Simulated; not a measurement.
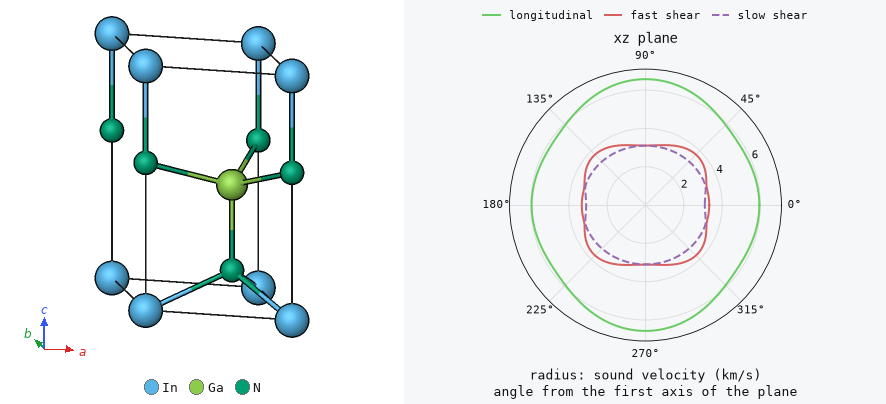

Calculation: plane-wave DFT, no spin polarisation; elastic constants in Voigt order on the axes of the given cell. Level: PBEsol.

| setting | value |
| --- | --- |
| k mesh | 8×8×4 |
| occupations | Fermi–Dirac |
| smearing width | 0.05 eV |
| potentials | built-in PAW |
| wave cutoff | 420 eV |
| density cutoff | 1680 eV |
| program settings | xc grid level 2, xc grid task forces |

Structure:
```
CELL_PARAMETERS angstrom
3.39929 0.00000 0.00000
-1.69964 2.94387 0.00000
0.00000 0.00000 5.55161
ATOMIC_POSITIONS crystal
In 0.00000 0.00000 0.99840
Ga 0.66667 0.33333 0.49536
N 0.00000 0.00000 0.60222
N 0.66667 0.33333 0.14562
```

Caption: Sound velocities against the direction of travel in the xz plane, from the elastic constants and the density for InGaN₂, space group P3m1 (No. 156). The cell is drawn beside the plot.

Along x the longitudinal wave runs at 5.94 km/s and the transverse ones at 3.33 and 3.10 km/s; along y the longitudinal wave runs at 5.94 km/s and the transverse ones at 3.32 and 3.10 km/s; along z the longitudinal wave runs at 6.57 km/s and the transverse ones at 3.10 and 3.10 km/s; along x + y they run at 5.94, 3.33 and 3.10 km/s (density 6.35 g/cm³). Over all directions E runs from 162 to 242 GPa, a ratio of 1.50. E is 185 GPa along x, 185 GPa along y and 242 GPa along z, and 166 GPa along the body diagonal x + y + z. The Hill averages are K = 130 GPa and G = 71 GPa; K/G = 1.84.

Note: cell stressed by over 3 GPa.

Timing: the PBEsol elastic-constant run behind this (4 atoms in its input) took 2.6 min (wall time) on 2 threads of Arm Neoverse V2, with a peak memory of 0.44 GiB. Command: `dft run input.yaml --threads 2 --pin off --max-ram 5632MiB --backend cpu --events-out ev --progress --plain --runs-dir out`. The host was shared with other jobs. The program was a development build.
